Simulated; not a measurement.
## Run report: KTaO$_{3}$, band-structure calculation

KTaO$_{3}$ (P4/mmm, 5 atoms in the cell), computed with DFT, PBE, all-electron LAPW, scalar-relativistic, no spin polarisation.

The structure derives from an entry of the Crystallography Open Database. It belongs to a series of runs on one base structure; here: equal xx and yy strain of -2 %.

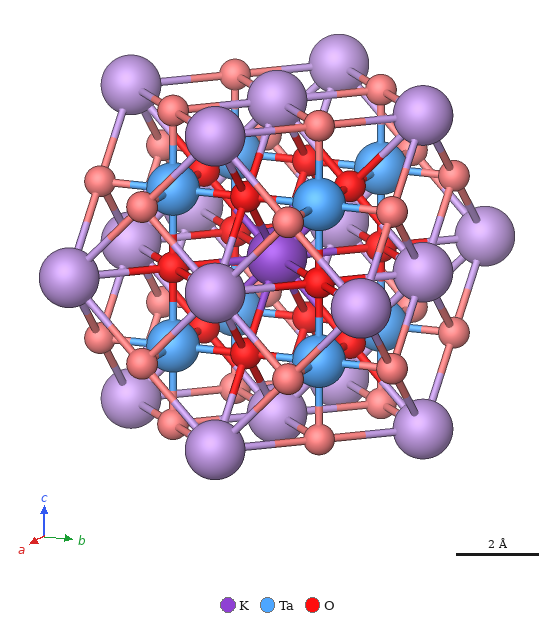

*The structure as given in the input (ball-and-stick view of the cell of the calculation, seen slightly off an axis; neighbours outside the cell are drawn fainter).*

Results in brief

- outcome: converged
- space group (tolerance 0.01 Å): P4/mmm (123)
- electrons in bands: 86
- free energy: −447104.5274 eV
- Fermi energy: 12.532 eV
- gap on the k-point mesh: 2.42 eV
- pressure: 14.95 GPa
- largest force (length of the vector): under 0.001 eV/Å
- hardware: 2 threads of Arm Neoverse V2, 24 GiB of memory available, shared host
- wall time: 39 s (CPU time 76 s)
- peak memory: 0.61 GiB

Notes

Spin–orbit coupling is left out, which matters for Ta. The cell is under a pressure of 15.0 GPa at this level, so it is not at its volume of zero pressure.

The input
```yaml
crystal:
  lattice:
    - [3.908534, 0.0, 0.0]
    - [0.0, 3.908534, 0.0]
    - [0.0, 0.0, 3.9883]
  atoms:
    - { symbol: K, position: [0.5, 0.5, 0.5] }
    - { symbol: Ta, position: [0.0, 0.0, 0.0] }
    - { symbol: O, position: [0.5, 0.0, 0.0] }
    - { symbol: O, position: [0.0, 0.5, 0.0] }
    - { symbol: O, position: [0.0, 0.0, 0.5] }
kpoints:
  mp_grid: { grid: [5, 5, 5] }
  band_path:
    path:
      - [0.0, 0.0, 0.0]
      - [0.0, 0.5, 0.0]
      - [0.5, 0.5, 0.0]
      - [0.0, 0.0, 0.0]
      - [0.0, 0.0, 0.5]
      - [0.0, 0.5, 0.5]
      - [0.5, 0.5, 0.5]
      - [0.0, 0.0, 0.5]
      - [0.0, 0.5, 0.0]
    npoints: 5
scf:
  occupations: { method: fermi_dirac, width: 0.01 }
hamiltonian:
  xc: pbe
  pseudopotentials: { kind: all_electron, lapw: { basis_error: 0.0005 } }
output:
  forces: true
  stress: true
  eigenvalues: true
```

Run as:
```bash
dft run input.yaml --threads 2 --pin off --max-ram 6144MiB --backend cpu --events-out ev --progress --plain --runs-dir out
```

What the program printed
```
LAPW: plane waves up to 11.756 Å⁻¹, error target 5.0e-4 eV per atom; small_component_spin mean_spin; O in spheres of 0.831 Å, 8 of its electrons in bands, Dirac shells []; K in spheres of 1.123 Å, 17 of its electrons in bands, Dirac shells []; Ta in spheres of 1.123 Å, 45 of its electrons in bands, Dirac shells [] (how accurate: hamiltonian.pseudopotentials.lapw.basis_error, Limitations)
Engine: dft, aarch64-unknown-linux-gnu
Pseudopotentials: kind: all_electron
Pseudopotential: K, LAPW, valence charge 17, lapw/all_electron/scalar/gaussian/K, Koelling and Harmon's equation, gaussian nucleus
Pseudopotential: Ta, LAPW, valence charge 45, lapw/all_electron/scalar/gaussian/Ta, Koelling and Harmon's equation, gaussian nucleus
Pseudopotential: O, LAPW, valence charge 8, lapw/all_electron/scalar/gaussian/O, Koelling and Harmon's equation, gaussian nucleus
Functional definition: PBE
  parameter kappa = 0.804
  parameter beta = 0.06672455060314922
  exchange = pbe_x(kappa = kappa, mu = beta*pi^2/3)
  correlation = pbe_c(beta = beta)
Crystal: 5 atoms, lattice volume = 60.928 Å³
Basis set: ecut = 526.5824766029343 eV, 1687 PW (Γ), exchange–correlation at level 2
Bands: 52, of which v1, the nominal top of the filled ones, is band 43 counted from 1 (42 counted from 0)
Symmetry: 16 space group operations
Space group: P4/mmm (ITA 123), of the structure as read, at distance tolerance 3.9e-5 Å
k-points: 18 of 125
Non-local potential: K, projectors of the file, none
Non-local potential: Ta, projectors of the file, none
Non-local potential: O, projectors of the file, none
Initial density: superposition of atomic densities (chi_scale 0.1, normalization cell, long waves kept (reshape's long-wave potential 0.00 eV rms))
Initial wavefunctions: plane waves of lowest kinetic energy (no species holds an atomic orbital)
Functional: x = pbe(κ = 0.804, μ = 0.2195149727645171), c = pbe(β = 0.06672455060314922)
iter 1 solved again at ethr=1.71e-2 eV; its pass at ethr=1.00e-1 eV (dr2=1.47e1 eV) is discarded
SCF iter   1: F=—  HF=-447110.745827 eV  |F-HF|=—  |Δ(HF+E_count)|=         —  Δρ=1.48e-1  dr2=1.47e1  ethr=1.71e-2  ⟨swp⟩=2.0  Hψ=5994  notcnv=0
preconditioner: auto → Resta (q_TF=auto, 2.890 Å⁻¹)  ε∞=3.3  [insulator: Δε(μ)=6.288 eV  Ē_g=22.512 eV  σ=0.010 eV  W_gap=1.00  n_scr=26 (ndim 8)  ℏωp=34.3 eV  f_vac=0.035  D(μ)=0.00/eV (n_scr^D=0)  ε∞_Penn≈3.3]
iter 2 solved again at ethr=2.69e-4 eV; its pass at ethr=1.71e-2 eV (dr2=2.32e-1 eV) is discarded
SCF iter   2: F=—  HF=-447104.994973 eV  |F-HF|=—  |Δ(HF+E_count)|=    5.75e0  Δρ=3.08e-2  dr2=2.32e-1  ethr=2.69e-4  ⟨swp⟩=2.6  Hψ=4815  notcnv=0
SCF iter   3: F=—  HF=-447104.599603 eV  |F-HF|=—  |Δ(HF+E_count)|=   3.95e-1  Δρ=2.86e-2  dr2=5.82e-1  ethr=2.69e-4  ⟨swp⟩=3.0  Hψ=3165  notcnv=0
SCF iter   4: F=—  HF=-447104.644281 eV  |F-HF|=—  |Δ(HF+E_count)|=         —  Δρ=6.57e-3  dr2=4.18e-2  ethr=2.69e-4  ⟨swp⟩=3.0  Hψ=2998  notcnv=0
the basis was enlarged: its passes take 524.3 KiB over the memory plan, 2 of 2 planned eigensolver slots
SCF iter   5: F=—  HF=-447104.537851 eV  |F-HF|=—  |Δ(HF+E_count)|=   1.06e-1  Δρ=6.24e-3  dr2=2.94e-2  ethr=4.87e-5  ⟨swp⟩=3.0  Hψ=2976  notcnv=0
SCF iter   6: F=—  HF=-447104.532015 eV  |F-HF|=—  |Δ(HF+E_count)|=   5.84e-3  Δρ=4.31e-3  dr2=1.49e-2  ethr=3.41e-5  ⟨swp⟩=3.0  Hψ=2993  notcnv=0
SCF iter   7: F=—  HF=-447104.528092 eV  |F-HF|=—  |Δ(HF+E_count)|=   3.92e-3  Δρ=1.75e-3  dr2=2.53e-3  ethr=1.73e-5  ⟨swp⟩=2.0  Hψ=2747  notcnv=0
SCF iter   8: F=—  HF=-447104.527461 eV  |F-HF|=—  |Δ(HF+E_count)|=   6.31e-4  Δρ=5.37e-4  dr2=2.05e-4  ethr=2.95e-6  ⟨swp⟩=2.1  Hψ=2845  notcnv=0
SCF iter   9: F=—  HF=-447104.527370 eV  |F-HF|=—  |Δ(HF+E_count)|=   9.08e-5  Δρ=8.43e-5  dr2=4.63e-6  ethr=2.38e-7  ⟨swp⟩=2.6  Hψ=2695  notcnv=0
SCF iter  10: F=—  HF=-447104.527374 eV  |F-HF|=—  |Δ(HF+E_count)|=   3.73e-6  Δρ=1.91e-5  dr2=2.18e-7  ethr=5.38e-9  ⟨swp⟩=3.0  Hψ=2806  notcnv=0
SCF iter  11: F=-447104.527374 eV  HF=-447104.527374 eV  |F-HF|=4.33e-8  |Δ(HF+E_count)|=   1.84e-7  Δρ=6.59e-6  dr2=2.44e-8  ethr=2.53e-10  ⟨swp⟩=3.0  Hψ=2887  notcnv=0
SCF 1 converged in 11 iterations: F = -447104.527374 eV  dr2 = 2.44e-8
```

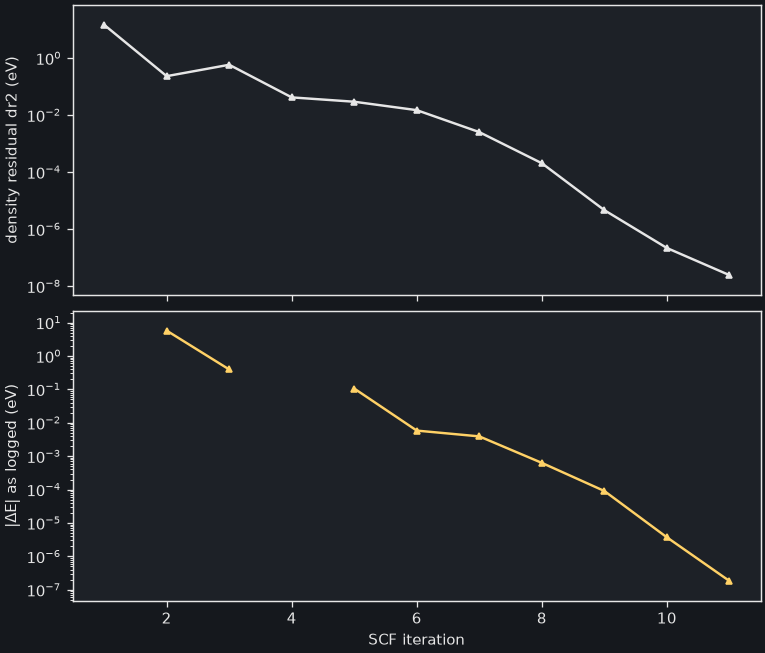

*Convergence of the self-consistent field: density residual dr2 and size of the energy change against the SCF iteration.*

The residual comes down, with one marked jump up, by a factor of about 2.5, at step 3.

```
NSCF: frozen V_eff on 41 k-points
SCF converged after 11 iterations
Free energy (F): -447104.527374 eV
Harris-Foulkes:  -447104.527374 eV  (|F-HF|=4.33e-8)
Internal energy: -447104.527374 eV  (E = F + TS)
E sigma→0 (E₀):  -447104.527374 eV
Fermi energy:    12.532087 eV
--- Per-component energies (eV) ---
  E_band       = -10823.551430
  E_kinetic    = 496591.182956
  E_xc         = -10236.430840
  E_electrostatic = -933459.279490  (all electrons and nuclei)
  E_smearing   = -0.000000  (= −TS)
  E_closure    = 0.000000  (closes the sum)
  E_atoms      = -447065.671886  (free atoms, spherical and without spin; not in F)
  Σ components = -447104.527374   (vs F -447104.527374, Δ=0.00e0)
  Basis errors (estimates in eV, not in F): energy 2.2e-4 per atom: plane waves 2.0e-4 (1.1e-4 summed), levels above the bands 0.0e0, relativity 5.6e-8, radial functions 2.2e-5, core shells 1.7e-12; eigenvalues (radial functions only) 1.6e-5; not estimated: angular momenta, meshes, grids; target (lapw.basis_error) 5.0e-4; muffin-tin radii O 0.831 Å, K 1.123 Å, Ta 1.123 Å
--- Forces (eV/Å), atoms counted from 1 ---
  atom   1  K     -0.00000000     0.00000000     0.00000000
  atom   2  Ta    -0.00000000     0.00000000     0.00000000
  atom   3  O     -0.00000000    -0.00000000     0.00000000
  atom   4  O      0.00000000     0.00000000     0.00000000
  atom   5  O      0.00000000     0.00000000     0.00000000
  max |Σ_I F_I| component: 5.68e-29 eV/Å
--- Stress (GPa, compression-positive) ---
       17.864857       0.000000       0.000000
        0.000000      17.864857       0.000000
        0.000000       0.000000       9.125024
  P = ⅓ Tr σ = 14.9516 GPa (149.516 kbar)
--- Band table (eV; the first three rows and the last of 18) ---
  k-point 0: bands = ["-522.5122", "-492.4440", "-492.4440", "-492.3647", "-383.0444", "-383.0371", "-383.0371", "-333.5501", "-260.2470", "-260.2458", "-260.2458", "-204.6168", "-204.6168", "-204.6110", "-204.5986", "-204.5906", "-55.7773", "-22.3937", "-22.3937", "-22.3525", "-15.8459", "-7.5307", "-7.5307", "-7.5299", "-7.5234", "-7.5162", "-7.5142", "-7.5142", "-6.2685", "-5.6396", "-5.4131", "0.5715", "0.6075", "0.6075", "8.9782", "9.0904", "9.0904", "10.2409", "10.3583", "10.3583", "10.8379", "10.8705", "10.8705", "13.7347", "13.7347", "13.7647", "18.2621", "18.6887", "18.9134", "19.4518", "19.5632", "22.7323"]
  k-point 1: bands = ["-522.5122", "-492.4440", "-492.4440", "-492.3647", "-383.0444", "-383.0371", "-383.0371", "-333.5501", "-260.2470", "-260.2458", "-260.2458", "-204.6168", "-204.6168", "-204.6110", "-204.5986", "-204.5906", "-55.7771", "-22.3924", "-22.3924", "-22.3858", "-15.8346", "-7.5591", "-7.5300", "-7.5300", "-7.5235", "-7.5163", "-7.5136", "-7.5136", "-6.2371", "-5.6319", "-5.1026", "0.6203", "0.6203", "0.6358", "8.1129", "9.0449", "9.0449", "9.8719", "9.8719", "9.9024", "10.0772", "10.6996", "10.6996", "13.8182", "14.7983", "14.7983", "18.9367", "19.0964", "19.8116", "19.9197", "20.2695", "22.4840"]
  k-point 2: bands = ["-522.5122", "-492.4440", "-492.4440", "-492.3647", "-383.0444", "-383.0371", "-383.0371", "-333.5501", "-260.2470", "-260.2458", "-260.2458", "-204.6168", "-204.6168", "-204.6110", "-204.5986", "-204.5906", "-55.7768", "-22.4388", "-22.3904", "-22.3904", "-15.8165", "-7.5917", "-7.5289", "-7.5289", "-7.5236", "-7.5165", "-7.5126", "-7.5126", "-6.2570", "-5.6192", "-4.4585", "0.6411", "0.6411", "0.7412", "6.4028", "8.9932", "8.9932", "9.2228", "9.2228", "9.2470", "9.8317", "10.6130", "10.6130", "13.9084", "16.3219", "16.3219", "18.9549", "20.2757", "20.7245", "20.7510", "22.0604", "22.3483"]
  k-point 17: bands = ["-522.5122", "-492.4440", "-492.4440", "-492.3647", "-383.0444", "-383.0371", "-383.0371", "-333.5501", "-260.2470", "-260.2458", "-260.2458", "-204.6168", "-204.6168", "-204.6110", "-204.5986", "-204.5906", "-55.7753", "-22.4955", "-22.4953", "-22.4280", "-15.7807", "-7.6092", "-7.6077", "-7.5891", "-7.5240", "-7.5108", "-7.5100", "-7.5100", "-4.6163", "-4.5184", "-4.4429", "0.3458", "0.3544", "0.4422", "6.0916", "6.1488", "6.4265", "7.3098", "7.5301", "7.6095", "11.2021", "11.2196", "11.3157", "17.7825", "17.8617", "17.9926", "20.8476", "20.8852", "20.9928", "22.9319", "23.3249", "23.3286"]
```

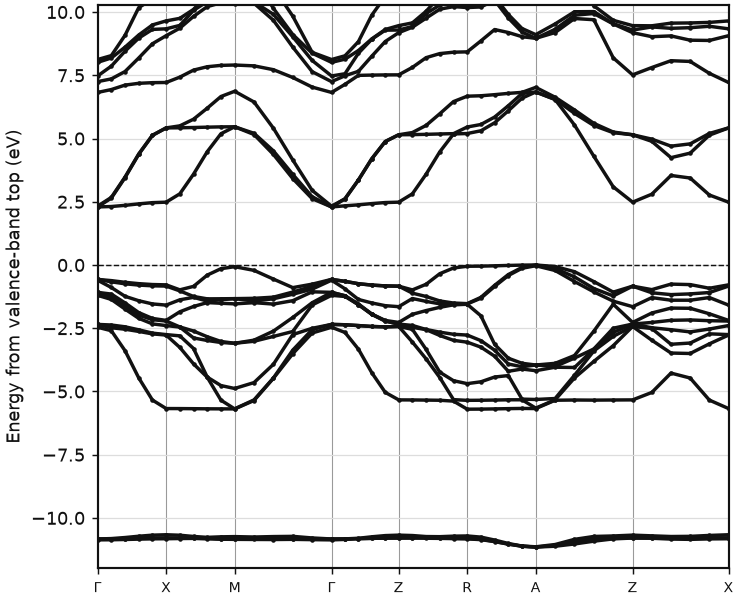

*Band structure along Γ–X–M–Γ–Z–R–A–Z–X, with energies from the valence-band top.*

There is a gap of 2.29 eV on this path, indirect, from A to Γ.
